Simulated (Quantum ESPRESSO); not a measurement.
# MoPt (P-6m2) in Quantum ESPRESSO: equation of state, part 2 of 2

Quantum ESPRESSO 7.5. The steps go on from the part before.

## 5. Single point, PBEsol, 15.61 Å³/atom

Input file pw.in:

```
&CONTROL
  calculation = 'scf'
  prefix = 'pwscf'
  outdir = './tmp'
  pseudo_dir = './pseudo'
  tprnfor = .true.
  tstress = .true.
  disk_io = 'nowf'
/
&SYSTEM
  ibrav = 0
  nat = 2
  ntyp = 2
  ecutwfc = 45
  ecutrho = 360
  nbnd = 22
  occupations = 'smearing'
  smearing = 'fd'
  degauss = 0.00367493
/
&ELECTRONS
  conv_thr = 4d-10
  electron_maxstep = 120
  mixing_beta = 0.5
/
ATOMIC_SPECIES
Pt   195.0840 pt_pbesol_v1.4.uspp.F.UPF
Mo    95.9500 mo_pbesol_v1.uspp.F.UPF
CELL_PARAMETERS angstrom
   2.8214747274    0.0000000000    0.0000000000
  -1.4107373637    2.4434687900    0.0000000000
   0.0000000000    0.0000000000    4.5270880000
ATOMIC_POSITIONS crystal
Pt     0.3333333333    0.6666666667    0.5000000000
Mo     0.6666666667    0.3333333333    0.0000000000
K_POINTS automatic
11 11 6 0 0 0
```

Potentials or basis: GBRV 1.5 PBEsol.

Run with:

```
$ OMP_NUM_THREADS=1 mpirun -n 2 pw.x -nk 2 -in pw.in > pw.out
```

pw.out:

```text
This program is part of the open-source Quantum ESPRESSO suite
     for quantum simulation of materials; please cite
         "P. Giannozzi et al., J. Phys.:Condens. Matter 21 395502 (2009);
         "P. Giannozzi et al., J. Phys.:Condens. Matter 29 465901 (2017);
         "P. Giannozzi et al., J. Chem. Phys. 152 154105 (2020);
     in publications or presentations arising from this work. More details at

     Message from routine setup:
     using ibrav=0 with symmetry is DISCOURAGED, use correct ibrav instead

     K-points division:     npool     =       2
     Subspace diagonalization in iterative solution of the eigenvalue problem:
     a serial algorithm will be used

     G-vector sticks info
     --------------------
     sticks:   dense  smooth     PW     G-vecs:    dense   smooth      PW
     Sum         703     361    109                24237     8593    1545

     Using Slab Decomposition

     bravais-lattice index     =            0
     lattice parameter (alat)  =       5.3318  a.u.
     unit-cell volume          =     210.6195 (a.u.)^3
     number of atoms/cell      =            2
     number of atomic types    =            2
     number of electrons       =        30.00
     number of Kohn-Sham states=           22
     kinetic-energy cutoff     =      45.0000  Ry
     charge density cutoff     =     360.0000  Ry
     scf convergence threshold =      4.0E-10
     mixing beta               =       0.5000
     number of iterations used =            8  plain     mixing
     Exchange-correlation= SLA  PW   PSX  PSC
                           (   1   4  10   8   0   0   0)

     celldm(1)=   5.331815  celldm(2)=   0.000000  celldm(3)=   0.000000
     celldm(4)=   0.000000  celldm(5)=   0.000000  celldm(6)=   0.000000

     crystal axes: (cart. coord. in units of alat)
               a(1) = (   1.000000   0.000000   0.000000 )
               a(2) = (  -0.500000   0.866025   0.000000 )
               a(3) = (   0.000000   0.000000   1.604511 )

     reciprocal axes: (cart. coord. in units 2 pi/alat)
               b(1) = (  1.000000  0.577350 -0.000000 )
               b(2) = (  0.000000  1.154701  0.000000 )
               b(3) = (  0.000000 -0.000000  0.623243 )

     PseudoPot. # 1 for Pt read from file:
     pt_pbesol_v1.4.uspp.F.UPF
     Pseudo is Ultrasoft + core correction, Zval = 16.0
     Generated by new atomic code, or converted to UPF format
     Using radial grid of  985 points,  6 beta functions with:
                l(1) =   0
                l(2) =   0
                l(3) =   1
                l(4) =   1
                l(5) =   2
                l(6) =   2
     Q(r) pseudized with  8 coefficients,  rinner =    1.300   1.300   1.300
                                                       1.300   1.300

     PseudoPot. # 2 for Mo read from file:
     mo_pbesol_v1.uspp.F.UPF
     Pseudo is Ultrasoft + core correction, Zval = 14.0
     Generated by new atomic code, or converted to UPF format
     Using radial grid of  889 points,  6 beta functions with:
                l(1) =   0
                l(2) =   0
                l(3) =   1
                l(4) =   1
                l(5) =   2
                l(6) =   2
     Q(r) pseudized with  6 coefficients,  rinner =    1.000   1.000   1.000
                                                       1.000   1.000

     atomic species   valence    mass     pseudopotential
     Pt               16.00   195.08400     Pt( 1.00)
     Mo               14.00    95.95000     Mo( 1.00)

     12 Sym. Ops. (no inversion) found

   Cartesian axes

     site n.     atom                  positions (alat units)
         1        Pt     tau(   1) = (  -0.0000000   0.5773503   0.8022556  )
         2        Mo     tau(   2) = (   0.5000000   0.2886751   0.0000000  )

     number of k points=    64  Fermi-Dirac smearing, width (Ry)=  0.0037
                       cart. coord. in units 2pi/alat
        k(    1) = (   0.0000000   0.0000000   0.0000000), wk =   0.0027548
        k(    2) = (   0.0000000   0.0000000   0.1038738), wk =   0.0055096
        k(    3) = (   0.0000000   0.0000000   0.2077476), wk =   0.0055096
        k(    4) = (   0.0000000   0.0000000  -0.3116214), wk =   0.0027548
        k(    5) = (   0.0000000   0.1049728   0.0000000), wk =   0.0165289
        k(    6) = (   0.0000000   0.1049728   0.1038738), wk =   0.0330579
[... 56 lines left out ...]
        k(   63) = (   0.2727273   0.5773503   0.2077476), wk =   0.0330579
        k(   64) = (   0.2727273   0.5773503  -0.3116214), wk =   0.0165289

     Dense  grid:    24237 G-vectors     FFT dimensions: (  36,  36,  54)

     Smooth grid:     8593 G-vectors     FFT dimensions: (  24,  24,  40)

     Check: negative core charge=   -0.000001

     Initial potential from superposition of free atoms

     starting charge      29.4990, renormalised to      30.0000

     negative rho (up, down):  1.813E-01 0.000E+00
     Starting wfcs are   25 randomized atomic wfcs

     Self-consistent Calculation

     iteration #  1     ecut=    45.00 Ry     beta= 0.50
     Davidson diagonalization with overlap
     ethr =  1.00E-02,  avg # of iterations =  4.1

     negative rho (up, down):  1.658E-01 0.000E+00

     total energy              =    -347.63414598 Ry
     estimated scf accuracy    <       4.06738897 Ry

     iteration #  2     ecut=    45.00 Ry     beta= 0.50
     Davidson diagonalization with overlap
     ethr =  1.00E-02,  avg # of iterations =  2.3

     negative rho (up, down):  1.698E-01 0.000E+00

     total energy              =    -348.81155378 Ry
     estimated scf accuracy    <      13.21893577 Ry

     iteration #  3     ecut=    45.00 Ry     beta= 0.50
     Davidson diagonalization with overlap
     ethr =  1.00E-02,  avg # of iterations =  2.0

     negative rho (up, down):  1.716E-01 0.000E+00

     total energy              =    -349.78288533 Ry
     estimated scf accuracy    <       0.78829367 Ry

     iteration #  4     ecut=    45.00 Ry     beta= 0.50
     Davidson diagonalization with overlap
     ethr =  2.63E-03,  avg # of iterations =  1.8
[... 55 lines left out ...]
     negative rho (up, down):  1.709E-01 0.000E+00

     total energy              =    -349.91822763 Ry
     estimated scf accuracy    <       0.00000005 Ry

     iteration # 11     ecut=    45.00 Ry     beta= 0.50
     Davidson diagonalization with overlap
     ethr =  1.71E-10,  avg # of iterations =  1.4

     negative rho (up, down):  1.709E-01 0.000E+00

     total energy              =    -349.91822764 Ry
     estimated scf accuracy    <       0.00000003 Ry

     iteration # 12     ecut=    45.00 Ry     beta= 0.50
     Davidson diagonalization with overlap
     ethr =  9.13E-11,  avg # of iterations =  1.0

     negative rho (up, down):  1.709E-01 0.000E+00

     End of self-consistent calculation

          k = 0.0000 0.0000 0.0000 (  1087 PWs)   bands (ev):

   -39.5535 -31.8370 -31.4809 -31.4809 -13.7429 -13.0299 -13.0299  12.2749
    15.2000  17.8012  17.8012  19.0908  19.1882  19.1882  20.8541  20.8541
    21.8055  23.6385  23.6385  29.8514  34.9496  37.0609

          k = 0.0000 0.0000 0.1039 (  1092 PWs)   bands (ev):

   -39.5541 -31.8349 -31.4809 -31.4809 -13.7512 -13.0301 -13.0301  12.5182
    15.3065  17.7580  17.7580  18.8652  19.1243  19.1243  21.0049  21.0187
    21.0187  23.6502  23.6502  31.0643  34.5400  37.0735

          k = 0.0000 0.0000 0.2077 (  1074 PWs)   bands (ev):

   -39.5553 -31.8307 -31.4808 -31.4808 -13.7677 -13.0303 -13.0303  13.0953
    15.6196  17.6895  17.6895  18.0958  18.9782  18.9782  19.8470  21.4001
    21.4001  23.6144  23.6144  33.4244  34.4468  36.0809

          k = 0.0000 0.0000-0.3116 (  1050 PWs)   bands (ev):

   -39.5559 -31.8287 -31.4808 -31.4808 -13.7758 -13.0303 -13.0303  13.4507
    15.9584  17.3507  17.6630  17.6630  18.9000  18.9000  19.4702  21.6246
    21.6246  23.5561  23.5561  34.3219  34.4956  37.3850

          k = 0.0000 0.1050 0.0000 (  1076 PWs)   bands (ev):

   -39.5415 -31.8338 -31.5046 -31.4868 -13.7320 -13.1147 -13.0491  12.5667
    15.4020  17.5969  18.0073  18.8125  19.0795  19.2851  20.6839  21.1115
    21.1896  23.6739  24.7082  29.8143  35.4960  37.4199
[... 333 lines left out ...]
   -39.3833 -31.7918 -31.7142 -31.6580 -13.8348 -13.6367 -13.5869  15.8580
    16.4147  16.9063  17.4406  17.4715  19.5985  20.6469  22.2250  22.8554
    23.0026  25.6736  27.3141  28.6161  33.7037  34.6505

          k = 0.2727 0.5774 0.1039 (  1070 PWs)   bands (ev):

   -39.3831 -31.7921 -31.7145 -31.6582 -13.8335 -13.6364 -13.5850  15.9406
    16.5024  16.8274  17.1199  17.6946  19.6061  20.6899  22.0682  22.4117
    23.0881  26.1424  27.4968  29.0396  32.8057  33.3468

          k = 0.2727 0.5774 0.2077 (  1072 PWs)   bands (ev):

   -39.3828 -31.7926 -31.7152 -31.6586 -13.8310 -13.6355 -13.5812  16.0632
    16.5756  16.8334  16.8878  17.8025  19.6260  20.7255  21.2908  21.9814
    23.5084  27.2704  27.5060  30.2560  31.0385  32.4117

          k = 0.2727 0.5774-0.3116 (  1058 PWs)   bands (ev):

   -39.3826 -31.7929 -31.7156 -31.6587 -13.8297 -13.6349 -13.5792  16.1949
    16.2961  16.8804  17.1126  17.7736  19.6641  20.4407  21.1577  21.8011
    23.7476  27.1865  28.9307  29.4018  31.1265  32.0684

     the Fermi energy is    21.5488 ev

!    total energy              =    -349.91822764 Ry
     estimated scf accuracy    <          4.9E-11 Ry
     smearing contrib. (-TS)   =      -0.00080716 Ry
     internal energy E=F+TS    =    -349.91742048 Ry

     The total energy is F=E-TS. E is the sum of the following terms:
     one-electron contribution =     -41.87023401 Ry
     hartree contribution      =      43.47114105 Ry
     xc contribution           =     -75.83081490 Ry
     ewald contribution        =    -275.68751261 Ry

     convergence has been achieved in  12 iterations

     negative rho (up, down):  1.709E-01 0.000E+00

     Forces acting on atoms (cartesian axes, Ry/au):

     atom    1 type  1   force =     0.00000000    0.00000000    0.00000000
     atom    2 type  2   force =     0.00000000    0.00000000    0.00000000

     Total force =     0.000000     Total SCF correction =     0.000000

     Computing stress (Cartesian axis) and pressure

     negative rho (up, down):  1.709E-01 0.000E+00
          total   stress  (Ry/bohr**3)                   (kbar)     P=     -118.59
  -0.00082179   0.00000000   0.00000000         -120.89        0.00        0.00
   0.00000000  -0.00082179  -0.00000000            0.00     -120.89       -0.00
   0.00000000  -0.00000000  -0.00077490            0.00       -0.00     -113.99

=------------------------------------------------------------------------------=
   JOB DONE.
=------------------------------------------------------------------------------=
```

Results:

| Item | Value |
| --- | --- |
| Free energy | -4760.8800 eV |
| Pressure | -11.9 GPa |
| Band gap on the k mesh | none (metal or under the smearing width) |

## 6. Single point, PBEsol, 15.92 Å³/atom

Changes to pw.in since step 5:

```diff
@@ -29,5 +29,5 @@
 CELL_PARAMETERS angstrom
-   2.8214747274    0.0000000000    0.0000000000
-  -1.4107373637    2.4434687900    0.0000000000
-   0.0000000000    0.0000000000    4.5270880000
+   2.8401605351    0.0000000000    0.0000000000
+  -1.4200802675    2.4596511741    0.0000000000
+   0.0000000000    0.0000000000    4.5570695890
 ATOMIC_POSITIONS crystal
```

Potentials or basis: GBRV 1.5 PBEsol.

Run with:

```
$ OMP_NUM_THREADS=1 mpirun -n 2 pw.x -nk 2 -in pw.in > pw.out
```

It converged, with:

| Quantity | Value |
| --- | --- |
| Free energy | -4760.8269 eV |
| Pressure | -16.4 GPa |
| Band gap on the k mesh | none (metal or under the smearing width) |

## 7. Single point, PBEsol, 16.23 Å³/atom

Changes to pw.in since step 6:

```diff
@@ -29,5 +29,5 @@
 CELL_PARAMETERS angstrom
-   2.8401605351    0.0000000000    0.0000000000
-  -1.4200802675    2.4596511741    0.0000000000
-   0.0000000000    0.0000000000    4.5570695890
+   2.8586036527    0.0000000000    0.0000000000
+  -1.4293018264    2.4756233825    0.0000000000
+   0.0000000000    0.0000000000    4.5866617791
 ATOMIC_POSITIONS crystal
```

Run with:

```
$ OMP_NUM_THREADS=1 mpirun -n 2 pw.x -nk 2 -in pw.in > pw.out
```

The run converged. Its results:

- Free energy: -4760.7572 eV
- Pressure: -20.4 GPa
- Band gap on the k mesh: none (metal or under the smearing width)

## 8. Single point, PBEsol, 16.54 Å³/atom

Changes to pw.in since step 7:

```diff
@@ -29,5 +29,5 @@
 CELL_PARAMETERS angstrom
-   2.8586036527    0.0000000000    0.0000000000
-  -1.4293018264    2.4756233825    0.0000000000
-   0.0000000000    0.0000000000    4.5866617791
+   2.8768118102    0.0000000000    0.0000000000
+  -1.4384059051    2.4913921095    0.0000000000
+   0.0000000000    0.0000000000    4.6158769730
 ATOMIC_POSITIONS crystal
```

Run with:

```
$ OMP_NUM_THREADS=1 mpirun -n 2 pw.x -nk 2 -in pw.in > pw.out
```

It converged, with:

- Free energy: -4760.6729 eV
- Pressure: -23.9 GPa
- Band gap on the k mesh: none (metal or under the smearing width)

## 9. Equation of state, PBEsol

Potentials or basis: GBRV 1.5 PBEsol.

This step only gathers the single runs of the series.

What came out:

| Property | Result |
| --- | --- |
| Equilibrium volume | 14.96 Å³/atom |
| Bulk modulus at fixed shape and positions | 296 GPa |
| Pressure derivative of the bulk modulus | 4.8 |

Energy against volume, from the lowest point:
| volume (Å³/atom) | energy (meV/atom) |
| --- | --- |
| 14.669 | 5.30 |
| 14.981 | 0.00 |
| 15.293 | 6.60 |
| 15.605 | 23.79 |
| 15.917 | 50.37 |
| 16.230 | 85.19 |
| 16.542 | 127.35 |

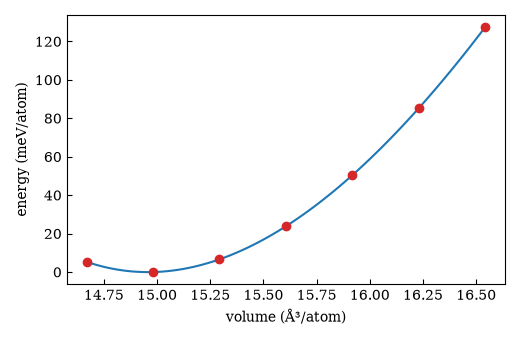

The points and the Birch-Murnaghan fit.

Caveat: the cell was scaled at fixed shape and fractional positions, which overstates the stiffness of a crystal with free parameters, most of all of layers and chains.
